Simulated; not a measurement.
**A series of single points on Al**

System: Al (P3m1, 4 atoms in the cell).
Method: DFT PBE+D3(BJ), scalar-relativistic, plane waves, PAW, PAW set soft_1, no spin polarisation.

The 9 runs differ only in the geometry, by a shift of atoms along one path in a fixed cell. The shift s is measured from run 5: Al2 moves along the Cartesian direction (0.00, 1.00, 0.00). The structure derives from a Materials Project entry.

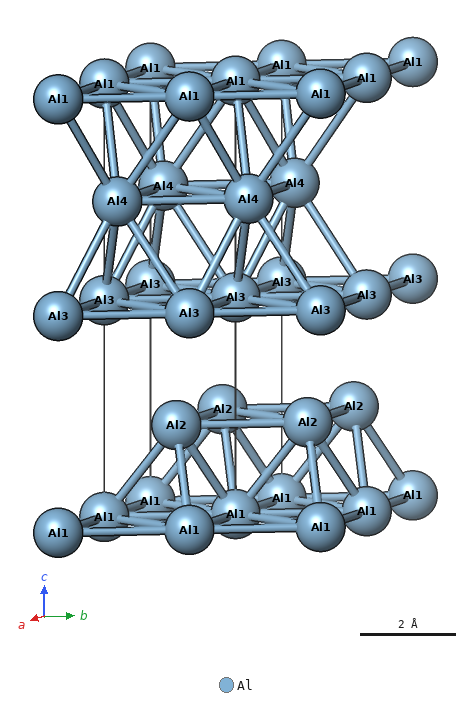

Figure 1. The structure of run 5 (ball-and-stick view of the cell of the calculation, repeated 2 × 2 × 1, seen slightly off an axis; atoms are numbered from 1 in the order of the input).

**Input of run 5**
```yaml
crystal:
  lattice:
    - [2.814422265, 0.0, 0.0]
    - [-1.4072111325, 2.4373611785, 0.0]
    - [0.0, 0.0, 9.241047071]
  atoms:
    - { symbol: Al, position: [0.0, 0.0, 0.0] }
    - { symbol: Al, position: [0.3333333333, 0.6666666667, 0.2197004032] }
    - { symbol: Al, position: [0.0, 0.0, 0.5] }
    - { symbol: Al, position: [0.6666666667, 0.3333333333, 0.75] }
basis:
  ecutwfc: 420
kpoints:
  mp_grid: { grid: [18, 18, 4] }
hamiltonian:
  xc: pbe
  pseudopotentials: { kind: paw, paw: { folder: soft_1 } }
  dispersion: d3bj
scf:
  occupations: { method: gaussian, width: 0.15 }
output:
  forces: true
  stress: true
  eigenvalues: true
```

Command:
```bash
dft run input.yaml --threads 4 --pin off --max-ram 8192MiB --backend cpu --events-out ev --progress --plain --runs-dir out
```

Run 2 differs from it as follows:
```diff
-    - { symbol: Al, position: [0.3333333333, 0.6666666667, 0.2197004032] }
+    - { symbol: Al, position: [0.2184549959, 0.4369099917, 0.2197004032] }
```

**Results, with one run withheld**

| run | shift s of Al2 (Å) | free energy per atom, from the lowest run given (meV) | pressure (GPa) | force along the path (eV/Å) |
| --- | --- | --- | --- | --- |
| 1 | −0.7000 | 148.65 | 5.65 | 1.702 |
| 2 | −0.5600 | ? | ? | ? |
| 3 | −0.2800 | 21.69 | 2.42 | 0.657 |
| 4 | −0.1400 | 5.05 | 1.98 | 0.300 |
| 5 | 0.0000 | 0.00 | 1.85 | 0.000 |
| 6 | 0.1400 | 4.11 | 1.96 | −0.220 |
| 7 | 0.2800 | 14.30 | 2.22 | −0.346 |
| 8 | 0.4200 | 27.20 | 2.55 | −0.376 |
| 9 | 0.5600 | 39.60 | 2.86 | −0.320 |

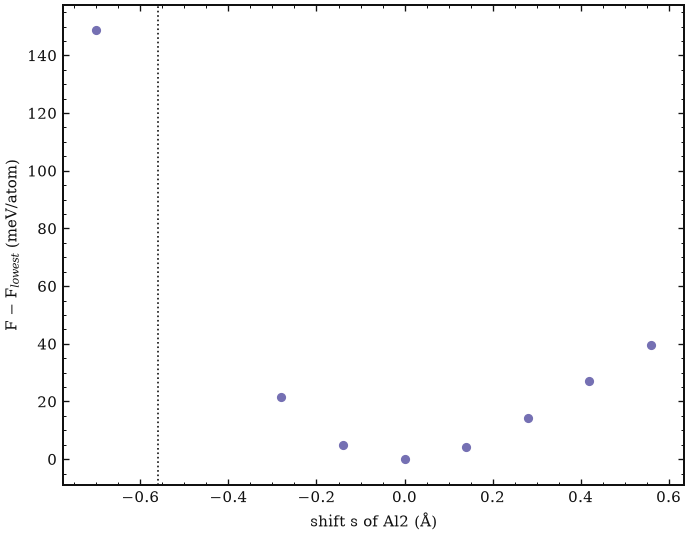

Figure 2. Free energy per atom of the runs given; the dotted line marks run 2.

What should run 2 give?

A cubic polynomial in the coordinate, fitted to the 8 runs given, misses them by at most 1.25 meV per atom. With x = s − 0.0350, it reads F = 1.2397 + 12.323 x + 189.68 x² − 136.44 x³ (meV per atom). At run 2 it gives 89.80 meV per atom, and the run itself gives 94.10. The slope of the fit gives a force −dF/ds of 1.433 eV/Å along the path (summed over the atoms that move), and the printed forces give 1.401 eV/Å. The fit has its minimum at s = 0.0036 Å.

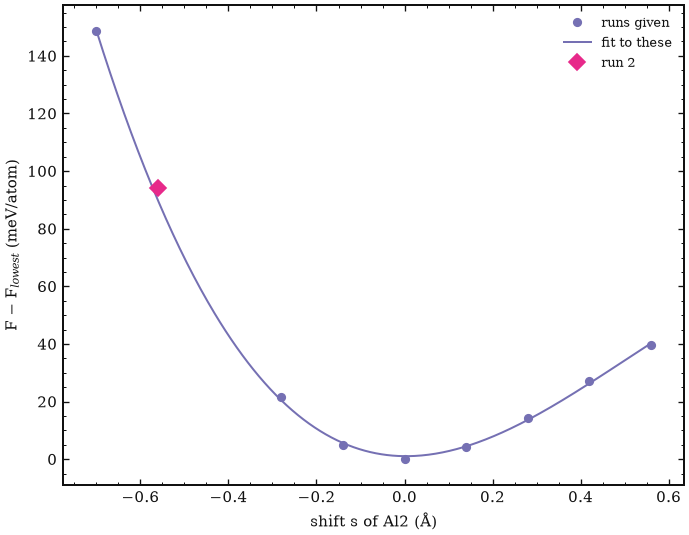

Figure 3. The fit and the withheld run.

**Output, shortened to warnings, some set-up lines, iterations and results (run 2)**
```
Basis set: ecut = 420 eV, 1243 PW (Γ), exchange–correlation on 40×40×128 points (8 copies of the dense FFT grid, shifted against one another)
Symmetry: 2 space group operations
k-points: 353 of 1296 (time reversal used)
Initial density: superposition of atomic densities (chi_scale 0.1, normalization cell)
[...]
SCF iter   1: F=—  HF=-2151.015292 eV  |F-HF|=—  |Δ(HF+E_count)|=         —  Δρ=2.69e-2  dr2=1.20e0  ethr=3.10e-3  ⟨swp⟩=6.3  Hψ=27778  notcnv=0
SCF iter   2: F=—  HF=-2150.877732 eV  |F-HF|=—  |Δ(HF+E_count)|=   1.38e-1  Δρ=1.76e-2  dr2=6.21e-1  ethr=3.10e-3  ⟨swp⟩=1.2  Hψ=6459  notcnv=0  defer=26
SCF iter   3: F=—  HF=-2150.784769 eV  |F-HF|=—  |Δ(HF+E_count)|=   9.30e-2  Δρ=6.61e-3  dr2=4.79e-1  ethr=3.10e-3  ⟨swp⟩=6.7  Hψ=41434  notcnv=0  defer=14
SCF iter   4: F=—  HF=-2150.739422 eV  |F-HF|=—  |Δ(HF+E_count)|=   4.53e-2  Δρ=1.18e-3  dr2=8.71e-3  ethr=3.10e-3  ⟨swp⟩=1.0  Hψ=7766  notcnv=0  defer=20
SCF iter   5: F=—  HF=-2150.738968 eV  |F-HF|=—  |Δ(HF+E_count)|=   4.54e-4  Δρ=6.27e-4  dr2=3.82e-3  ethr=7.26e-5  ⟨swp⟩=1.1  Hψ=4285  notcnv=0  defer=28
SCF iter   6: F=—  HF=-2150.738610 eV  |F-HF|=—  |Δ(HF+E_count)|=   3.58e-4  Δρ=1.55e-4  dr2=2.04e-5  ethr=3.18e-5  ⟨swp⟩=1.0  Hψ=4213  notcnv=0  defer=28
SCF iter   7: F=—  HF=-2150.738626 eV  |F-HF|=—  |Δ(HF+E_count)|=   1.60e-5  Δρ=5.45e-5  dr2=2.63e-6  ethr=1.70e-7  ⟨swp⟩=2.5  Hψ=5778  notcnv=0  defer=39
SCF iter   8: F=-2150.738626 eV  HF=-2150.738626 eV  |F-HF|=2.28e-8  |Δ(HF+E_count)|=   2.98e-8  Δρ=1.46e-5  dr2=8.62e-8  ethr=8.33e-10  ⟨swp⟩=7.5  Hψ=25832  notcnv=0
SCF 1 converged in 8 iterations: F = -2150.738626 eV  dr2 = 8.62e-8
SCF converged after 8 iterations
Free energy (F): -2150.738626 eV
Harris-Foulkes:  -2150.738626 eV  (|F-HF|=2.28e-8)
Internal energy: -2150.722334 eV  (E = F + TS)
E sigma→0 (E₀):  -2150.730480 eV
Entropy (-TS):   -0.016292 eV (-4.073 meV/atom)
Fermi energy:    8.301938 eV
--- Per-component energies (eV) ---
  E_band       = 45.431282
  E_kinetic    = 93.328213
  E_local      = 38.225758  (includes V_loc(G=0)·N_el)
  E_nonlocal   = 41.448068
  E_hartree    = 2.697316
  E_xc         = -152.155646
  E_vxc        = -118.451715  (∫ρ·V_xc dr)
  E_paw        = -1878.233289  (= ΣΔE_a)
  E_vpaw       = -14.513135  (= ΣTr[D̂ρ^β])
  E_aug_tail   = -0.000012  (compensation charges beyond the density's cutoff)
  E_ewald      = -294.628299
  E_disp       = -1.404443  (pairwise vdW)
  E_smearing   = -0.016292  (= −TS)
  E_closure    = 0.000000  (closes the sum)
  Σ components = -2150.738626   (vs F -2150.738626, Δ=0.00e0)
--- Forces (eV/Å), atoms counted from 1 ---
  atom   1  Al     0.00000000    -1.23631723    -2.35040514
  atom   2  Al     0.00000000     1.40082476     2.66803086
  atom   3  Al     0.00000000    -0.14511470    -0.34906864
  atom   4  Al     0.00000000    -0.01939118     0.03143739
  max |Σ_I F_I| component: 5.53e-6 eV/Å
--- Stress (GPa, compression-positive) ---
        0.031417      -0.000000      -0.000000
       -0.000000       2.733407       5.418465
       -0.000000       5.418465      10.076917
  P = ⅓ Tr σ = 4.2806 GPa (42.806 kbar)
```

Timing: 9 timed runs behind this (PBE+D3(BJ) single point; inputs of 4 atoms) took 4.9 to 18 s of wall time each (median 17 s), on 4 threads of Arm Neoverse N1. The hosts were shared, and the program was a development build.
